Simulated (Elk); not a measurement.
# CaSe: 7 runs along one coordinate

System: CaSe (Fm-3m, 2 atoms in the cell).
Method: Kohn-Sham DFT of a periodic cell, PBEsol, APW+lo converged, no spin polarisation (Elk 11.2.3 (patched build)).

The 7 runs differ only in the geometry, by an even scaling of the cell at fixed fractional positions. The structure derives from an entry of the Crystallography Open Database.

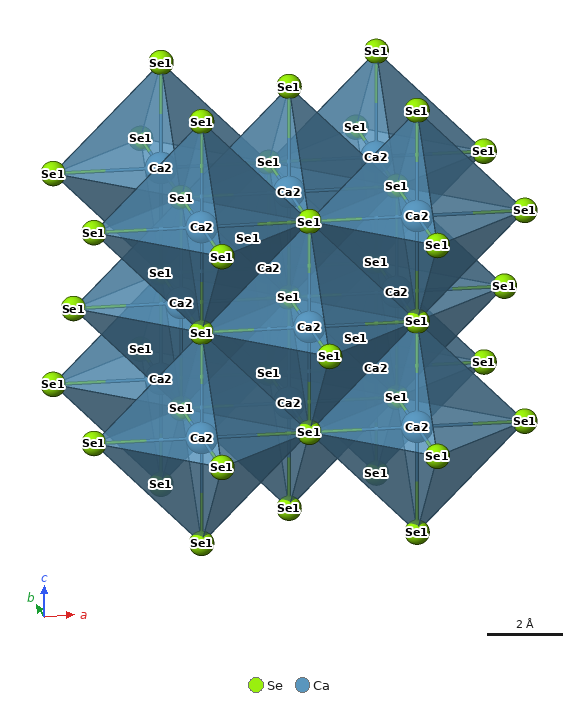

Figure 1. The structure of run 4 (polyhedral view of the cell 4 times as large as that of the calculation, set on its symmetry axes, seen slightly off an axis; polyhedra are completed across the faces of the cell; atoms are numbered from 1 in the order of the input). An atom can appear more than once, as a periodic image.

### Input file (elk.in) of run 4
```
tasks
  0

xctype
  22

rgkmax
  10.0

gmaxvr
  20.0

lmaxapw
  10

lmaxo
  8

nrmtscf
  1.5

nxlo
  2

lorbcnd
  .true.

nempty
  8

epspot
  1e-06

epsengy
  1e-05

maxscl
  120

stype
  3

swidth
  0.001837466

tforce
  .true.

sppath
  './'

avec
  0.00000000000 5.58603042439 5.58603042439
  5.58603042439 0.00000000000 5.58603042439
  5.58603042439 5.58603042439 0.00000000000

atoms
  2
  'Se.in'
  1
  0.5000000000 0.5000000000 0.5000000000   0.000 0.000 0.000
  'Ca.in'
  1
  0.0000000000 0.0000000000 0.0000000000   0.000 0.000 0.000

ngridk
  8 8 8
```

### Species file Se.in of run 4
```
 'Se'                                       : spsymb
 'selenium'                                 : spname
  -34.0000                                  : spzn
   143935.2749                              : spmass
  0.342997E-06    2.4000    37.1314    500    : rminsp, rmt, rmaxsp, nrmt
  12                                        : nstsp
   1   0   1   2.00000  T                   : nsp, lsp, ksp, occsp, spcore
   2   0   1   2.00000  T
   2   1   1   2.00000  T
   2   1   2   4.00000  T
   3   0   1   2.00000  T
   3   1   1   2.00000  T
   3   1   2   4.00000  T
   3   2   2   4.00000  F
   3   2   3   6.00000  F
   4   0   1   2.00000  F
   4   1   1   2.00000  F
   4   1   2   2.00000  F
   1                                        : apword
    0.1500   0  F                           : apwe0, apwdm, apwve
   0                                        : nlx
   5                                        : nlorb
   0   2                                    : lorbl, lorbord
    0.1500   0  F                           : lorbe0, lorbdm, lorbve
    0.1500   1  F
   1   2                                    : lorbl, lorbord
    0.1500   0  F                           : lorbe0, lorbdm, lorbve
    0.1500   1  F
   2   2                                    : lorbl, lorbord
    0.1500   0  F                           : lorbe0, lorbdm, lorbve
    0.1500   1  F
   2   2                                    : lorbl, lorbord
    0.1500   0  F                           : lorbe0, lorbdm, lorbve
   -1.9444   0  T
   0   2                                    : lorbl, lorbord
    0.1500   0  F                           : lorbe0, lorbdm, lorbve
   -0.6402   0  T
```

### Species file Ca.in of run 4
```
 'Ca'                                       : spsymb
 'calcium'                                  : spname
  -20.0000                                  : spzn
   73057.72475                              : spmass
  0.447214E-06    2.4000    50.3684    500    : rminsp, rmt, rmaxsp, nrmt
   8                                        : nstsp
   1   0   1   2.00000  T                   : nsp, lsp, ksp, occsp, spcore
   2   0   1   2.00000  T
   2   1   1   2.00000  T
   2   1   2   4.00000  T
   3   0   1   2.00000  F
   3   1   1   2.00000  F
   3   1   2   4.00000  F
   4   0   1   2.00000  F
   1                                        : apword
    0.1500   0  F                           : apwe0, apwdm, apwve
   0                                        : nlx
  5    : nlorb
   0   2                                    : lorbl, lorbord
    0.1500   0  F                           : lorbe0, lorbdm, lorbve
    0.1500   1  F
   1   2                                    : lorbl, lorbord
    0.1500   0  F                           : lorbe0, lorbdm, lorbve
    0.1500   1  F
   0   2                                    : lorbl, lorbord
    0.1500   0  F                           : lorbe0, lorbdm, lorbve
   -1.7208   0  T
   1   2                                    : lorbl, lorbord
    0.1500   0  F                           : lorbe0, lorbdm, lorbve
   -1.0235   0  T
   2   2
    0.3000   0  F
    0.3000   1  F
```

Command:
```bash
OMP_NUM_THREADS=2 elk
```

Run 3 has the same physical settings and fractional positions; its lattice vectors (Å) are:
```
   0.000000    2.936160    2.936160
   2.936160    0.000000    2.936160
   2.936160    2.936160    0.000000
```

### Results, with one run withheld

```csv
run,volume per atom (Å³),"free energy per atom, from the lowest run given (meV)",gap on the mesh (eV)
1,24.280,5.21,1.77
2,24.796,0.00,1.83
3,25.313,?,?
4,25.829,0.56,1.93
5,26.346,5.60,1.98
6,26.863,13.40,2.02
7,27.379,23.68,2.06
```

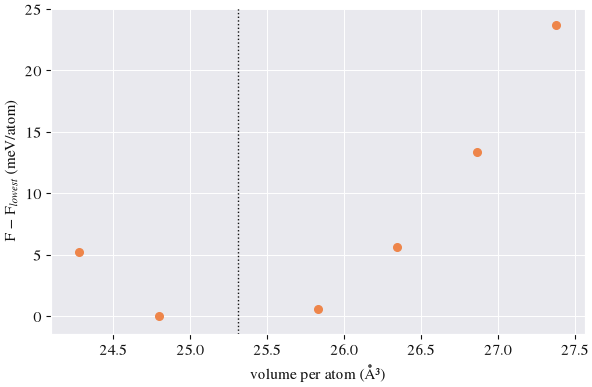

Figure 2. Free energy per atom of the runs given; the dotted line marks run 3.

What should run 3 give?

A cubic polynomial in V^(−2/3) (the Birch–Murnaghan form), fitted to the 6 runs given, misses them by at most 0.01 meV per atom. With x = V^(−2/3) − 0.11430 Å⁻², it reads F = 0.90593 − 2531.5 x + 6.8247e+05 x² + 5.0302e+05 x³ (meV per atom). At run 3 it gives −1.42 meV per atom, and the run itself gives −1.42. The fit has its minimum at 25.262 Å³ per atom, where V d²F/dV² gives 52.1 GPa: the bulk modulus at this level, since symmetry fixes the shape and the positions. The gap on the mesh goes, without turning, from 1.77 eV in run 1 to 2.06 eV in run 7; run 3 has 1.88 eV. These are gaps of this functional on this mesh, which can miss the band edges; they aren't the measured gap.

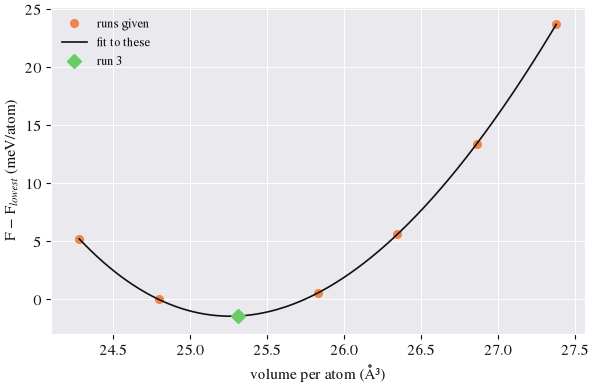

Figure 3. The fit and the withheld run.

### End of the output (run 3)
```
[...]

Charges :
 core                        :    28.00000000
 valence                     :    26.00000000
 interstitial                :    3.224436816
 muffin-tins (core leakage)
  species : 1 (Se)
   atom 1                    :    32.60211094     (  0.5838002413E-04)
  species : 2 (Ca)
   atom 1                    :    18.17345224     ( -0.7291347703E-06)
 total in muffin-tins        :    50.77556318
 total calculated charge     :    53.99991918
 total charge                :    54.00000000
 error                       :   0.8081797761E-04

┌──────────────────────────────┐
│ Self-consistent loop stopped │
└──────────────────────────────┘

Wrote STATE.OUT

Warning : forces can be off the total's slope at a low rgkmax or by a GGA

Forces :
 species :    1 (Se)
  atom :    1
   Hellmann-Feynman          :     0.00000000    0.00000000    0.00000000
   IBS                       :    -0.00000000   -0.00000000   -0.00000000
   total force               :     0.00000000   -0.00000000   -0.00000000
   total magnitude           :     0.00000000
 species :    2 (Ca)
  atom :    1
   Hellmann-Feynman          :    -0.00000000    0.00000000   -0.00000000
   IBS                       :     0.00000000    0.00000000    0.00000000
   total force               :    -0.00000000    0.00000000    0.00000000
   total magnitude           :     0.00000000
```

Warnings of the run: forces can be off the total's slope: 2 to 8 per cent in diamond at rgkmax 7 and under, 4e-4 Ha/bohr in iron by PBE: check them with a larger rgkmax.

Run times: 7 timed runs behind this (PBEsol equation of state; inputs of 2 atoms) took 37 to 45 s of wall time each (median 40 s), on 2 threads of Arm Neoverse V2. The hosts were shared, so the times are rough.
